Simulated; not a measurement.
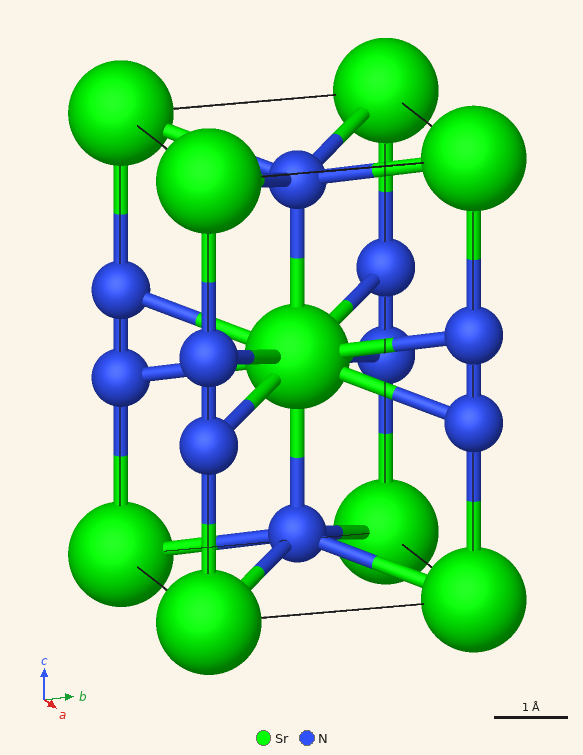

A ball-and-stick rendering, viewed slightly off an axis. The conventional unit cell is drawn as a box. Cell: a = 3.84 Å, b = 3.84 Å, c = 6.29 Å, α = 90.00°, β = 90.00°, γ = 90.00°.

It goes back to a structure as deposited in the Crystallography Open Database. Earlier steps of the study, as a rule a relaxation of our own, may have changed the cell and positions, so they can lie some per cent off the listed ones. An electronic-structure calculation with the program was run on it.

Question: What can be read from this drawing?

Answer: The material is SrN$_{2}$. It belongs to space group I4/mmm (No. 139) and has a body-centred tetragonal lattice. Atoms per cell: 6 (2 Sr, 4 N). About every Sr there are ten N at about 2.5 to 2.8 Å. N is coordinated by five Sr and one N (about 2.5 to 2.8 Å to Sr, 1.2 Å to N). With all bonds counted the structure is a three-dimensional framework. Leaving out the bonds to Sr, what remains is separate N2 groups.

The calculation: DFT PBE, scalar-relativistic, plane waves, PAW, with a kinetic-energy cutoff of 420 eV, k-points about 0.19 Å⁻¹ apart, Gaussian smearing of 0.05 eV, no spin polarisation.

Question: Metal or not?

Answer: A metal: bands cross the Fermi level.

Question: What does a Bader analysis give?

Answer: Sr +1.46 e; N -0.73 e.

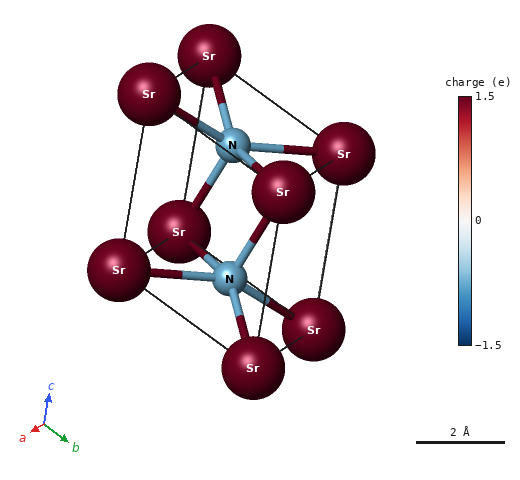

The atoms coloured by those charges. The run's cell of 3 atoms is drawn in a reduced setting, so axes and origin can differ from the first picture.

Question: Is the structure in equilibrium?

Answer: Yes. All forces vanish to within 0.01 eV/Å. The pressure is 0.0 GPa, close to zero.

The PBE single point behind this (3 atoms in its input) took 20 s on 2 threads of Arm Neoverse V2, with a peak memory of 0.51 GiB. The command was `dft run input.yaml --threads 2 --pin off --max-ram 2662MiB --backend cpu --events-out ev --progress --plain --runs-dir out`. The host was shared with other jobs. The program was a development build.
